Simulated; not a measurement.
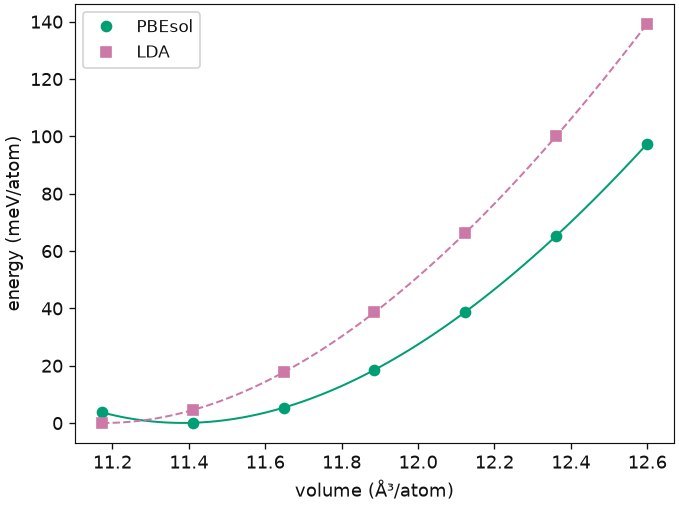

The plot gives the computed energy against volume, with one curve for each functional, for RuN (space group F-43m).

Method: all-electron LAPW DFT, no spin polarisation; energies at scaled volumes of the given cell, shape and fractions fixed, counted from the fit's minimum, third-order Birch-Murnaghan fit. All runs: no spin polarisation.

| setting | value |
| --- | --- |
| k mesh | 10×10×10 |
| occupations | Fermi–Dirac |
| smearing width | 0.05 eV |
| potentials | all electron LAPW, scalar relativistic |

Q: Order the curves by fitted equilibrium volume, smallest first.

A: LDA 11.177, PBEsol 11.384 Å³/atom.

Q: Order the curves by fitted bulk modulus, smallest first.

A: PBEsol 290.6, LDA 308.3 GPa.

Keep in mind: the fit and the printed pressures may not fully agree, or the minimum may lie near the end of the range (LDA).

Wall times with 2 atoms in the input: PBEsol equation of state, 2.2 min; LDA equation of state, 2.4 min. They ran on one thread of Intel Xeon at 2.7 GHz. The times give a sense of scale, and aren't a controlled comparison. The hosts were shared with other jobs. The program was a development build.
